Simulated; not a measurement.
Read the following structure.

```yaml
crystal:
  lattice:
    - [4.23588, 0.00000, 0.00000]
    - [0.00000, 4.23588, 0.00000]
    - [0.00000, 0.00000, 2.69048]
  atoms:
    - { symbol: Si, position: [0.50000, 0.50000, 0.50000] }
    - { symbol: Si, position: [0.00000, 0.00000, 0.00000] }
    - { symbol: O, position: [0.69303, 0.69303, 0.00000] }
    - { symbol: O, position: [0.19303, 0.80697, 0.50000] }
    - { symbol: O, position: [0.30697, 0.30697, 0.00000] }
    - { symbol: O, position: [0.80697, 0.19303, 0.50000] }
```

Q: What would you see if this were drawn?

A: Its composition is SiO2. Space group: P4_2/mnm (No. 136). Lattice: primitive tetragonal. It belongs to the family called rutile. Cell content 2 Si, 4 O; Z = 2. About every Si there are six O in a distorted octahedral arrangement at 1.77 to 1.84 Å. The coordination shell of O holds three Si at 1.77 to 1.84 Å. The bonds build a three-dimensional framework.

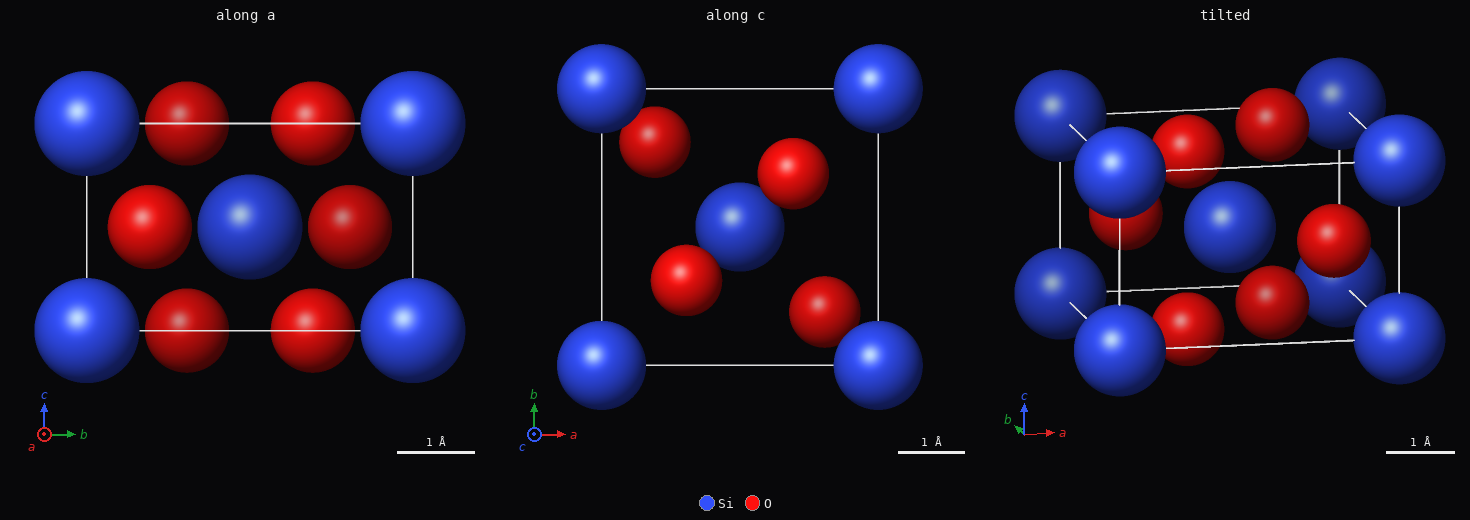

The image is a spheres-only drawing of a crystal, viewed along the a axis, along the c axis and slightly off an axis. The lines enclose the conventional unit cell; boundary atoms appear with their images. Colours: silicon blue, oxygen red.

The initial geometry was a structure listed in the Materials Project. It is drawn as it came out of a relaxation with the program, DFT PBE, scalar-relativistic, plane waves, PAW.

Cost: the PBE cell relaxation behind this (6 atoms in its input) took 80 s of wall time on 2 threads of Intel Xeon Platinum 8259CL (Skylake/Cascade Lake), with a peak memory of 0.51 GiB. Launch command: `dft run input.yaml --threads 2 --pin off --max-ram 5120MiB --backend cpu --events-out ev --progress --plain --runs-dir out`. The host was shared, and the program was a development build.
